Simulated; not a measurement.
# Calculations on RbAlF4

**1. Relaxation**

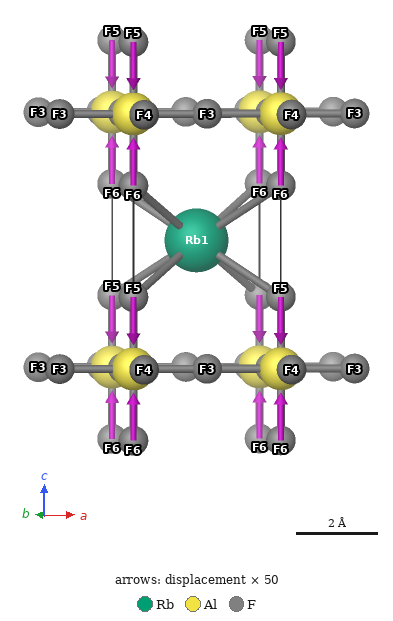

A relaxation of crystalline RbAlF4 (set up in P4/mmm). The starting structure is drawn; purple arrows show the displacements (the part carried along by the change of the cell is left out), 50 times their true length.

The picture is a ball-and-stick view of the cell of the calculation, seen from a free direction.

Case: volume × 1.03, shape and atoms relaxed.

Level of theory: DFT r2SCAN, scalar-relativistic, plane waves, PAW. Settings: plane-wave cutoff 500 eV; k-point mesh 6 × 6 × 4; occupations gaussian; smearing width 0.02 eV; no spin polarisation; cell relaxed at fixed volume; force threshold 0.01 eV/Å; at most 30 steps.

**Which element moves most?**

Fluorine: up to 0.024 Å, against 0.000 Å for rubidium.

**What did the optimiser do to the structure, and how much energy did it gain?**

The energy falls by 6.4 meV per cell of the calculation in 2 accepted moves (3 points after the start). Largest force component: 0.31 eV/Å at the start, 0.0083 eV/Å at the end. The pressure goes from −2.51 to −1.71 GPa. At 1 point the geometry stayed and the basis and grid were re-selected for the new cell (energy shift of less than 0.05 meV per cell of the calculation at most each time). The largest moves relative to the cell, 0.024 Å, are those of F atoms. Rb and Al stay in place. The drawn cell changes at constant volume: a = b 3.695 → 3.682 Å (−0.4 %), c 6.328 → 6.374 Å (+0.7 %). Near-neighbour distances that change, for instance: Al–F 1.780 → 1.769 Å, F–Rb 2.957 → 2.964 Å, Al–F 1.848 → 1.841 Å. The space group stays P4/mmm (No. 123).

**2. Relaxation**

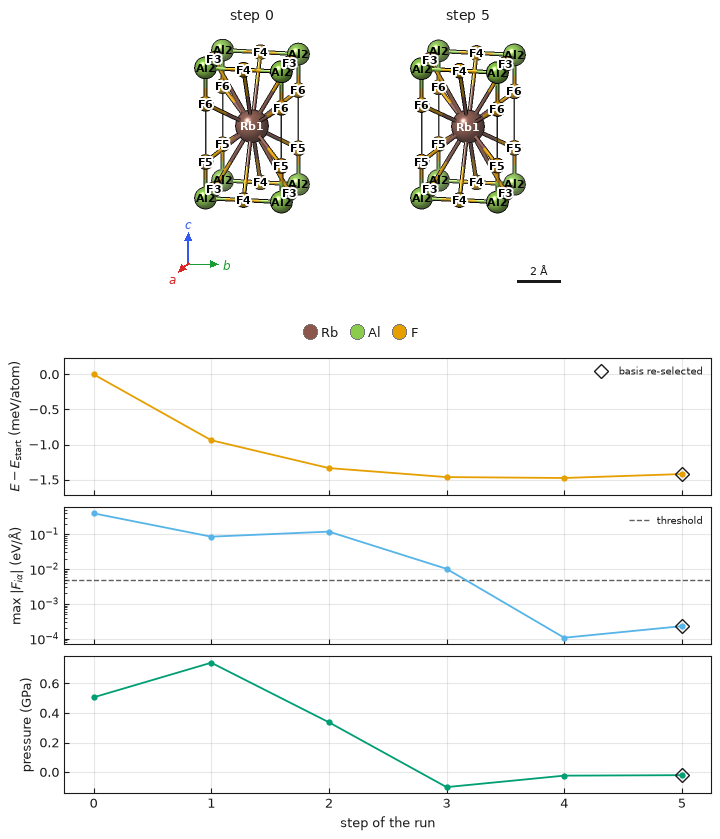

First and last geometry of a relaxation of solid RbAlF4 (set up in P4/mmm), with the history of the run. The picture is a ball-and-stick view of the cell of the calculation, seen slightly off an axis.

Method: DFT r2SCAN, scalar-relativistic, plane waves, PAW. Settings: plane-wave cutoff 500 eV; k-point mesh 6 × 6 × 4; occupations gaussian; smearing width 0.02 eV; no spin polarisation; cell and atoms relaxed; force threshold 0.005 eV/Å; at most 80 steps.

Q: Did the run converge, and what did it change?

A: It converged. The largest moves relative to the cell, 0.027 Å, are those of F5 and F6. F6 goes along −c. Rb and Al stay in place. Cell: a = b unchanged at 3.659 Å, c 6.306 → 6.266 Å (−0.6 %). Volume −0.6 %. Some distances before and after: Rb1–F3 3.645 → 3.628 Å, Rb1–F5 2.945 → 2.928 Å, Al2–F5 1.747 → 1.763 Å. The space group stays P4/mmm (No. 123). Over 4 accepted moves (5 points after the start) the energy falls by 1.4 meV per atom. The largest force component goes from 0.4 to 0.00023 eV/Å. Pressure: 0.51 GPa at the start and −0.02 GPa at the end. The SCF was repeated once at an unchanged geometry on a basis and grid sized afresh for the cell, which shifted the energy by 0.1 meV per atom at most.

**3. A change**

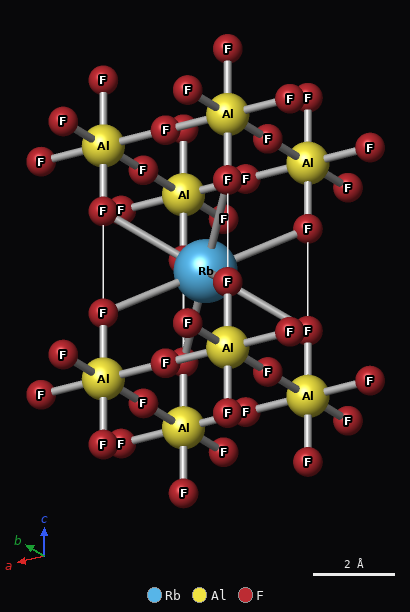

Reference structure: solid RbAlF4 (set up in P4/mmm). A ball-and-stick model of the cell of the calculation, seen from a free direction.

These are results of DFT r2SCAN, scalar-relativistic, plane waves, PAW, not measurements. Set-up: plane-wave cutoff 500 eV; k-point mesh 6 × 6 × 4; occupations gaussian; smearing width 0.02 eV; no spin polarisation.

The variant: The volume is changed by +3.0 %. The cell's shape and the atoms are relaxed at that volume.

Input file:
```yaml
crystal:
  lattice:
    - [3.6952321021, 0.0, 0.0]
    - [0.0, 3.6952321021, 0.0]
    - [0.0, 0.0, 6.3278473575]
  atoms:
    - { symbol: Rb, position: [0.5, 0.5, 0.5] }
    - { symbol: Al, position: [0.0, 0.0, 0.0] }
    - { symbol: F, position: [0.5, 0.0, 0.0] }
    - { symbol: F, position: [0.0, 0.5, 0.0] }
    - { symbol: F, position: [0.0, 0.0, 0.2813520564] }
    - { symbol: F, position: [0.0, 0.0, 0.7186479436] }
basis:
  ecutwfc: 500
kpoints:
  mp_grid: { grid: [6, 6, 4] }
hamiltonian:
  xc: r2scan
scf:
  occupations: { method: gaussian, width: 0.02 }
output:
  forces: true
  stress: true
  eigenvalues: true
  write_density: true
  write_potential: true
  elf: true
  volumetric_format: npy
relax:
  adjacent_minimum: "off"
  f_tol: 0.01
  max_steps: 30
  cell: { stress_tol: 0.1, fix: [volume] }
```

Run as
```bash
dft run input.yaml --threads 1 --pin off --max-ram 2560MiB --backend cpu --events-out ev --progress --plain --runs-dir out
```

Question: What does the calculation give for the changed structure?

Answer: The energy rises by 2.3 meV per atom. The pressure goes from 0.0 to −1.7 GPa. The drawn cell changes as follows: a = b 3.659 → 3.682 Å (+0.6 %), c 6.266 → 6.374 Å (+1.7 %); the volume changes by +3.0 %. The largest moves relative to the cell, 0.024 Å, are those of F5 and F6. F5 goes along −c. Al and Rb stay in place. Among the bonded contacts that change: F–Rb 2.928 → 2.964 Å, Al–F 1.830 → 1.841 Å, Al–F 1.763 → 1.769 Å. The space group stays P4/mmm (No. 123).

Drawn alike, the variant:

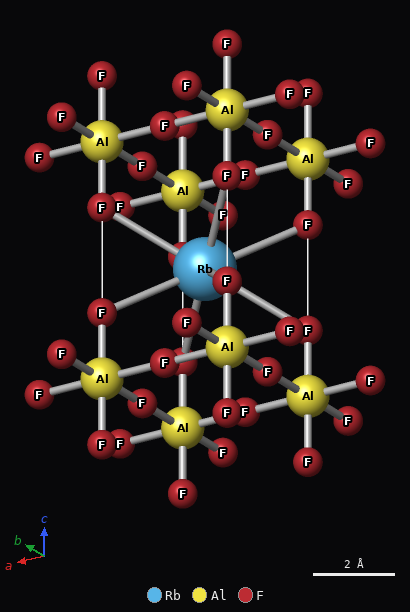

Wall time of the runs with 6 atoms in the input: r2SCAN fixed-volume relaxation, 76 s; r2SCAN cell relaxation, 2.1 min; r2SCAN single point, 2.8 min. They ran on one thread of Intel Xeon at 2.5 GHz (Skylake/Cascade Lake). Each time covers all that its run computed. The hosts were shared, and the program was a development build.
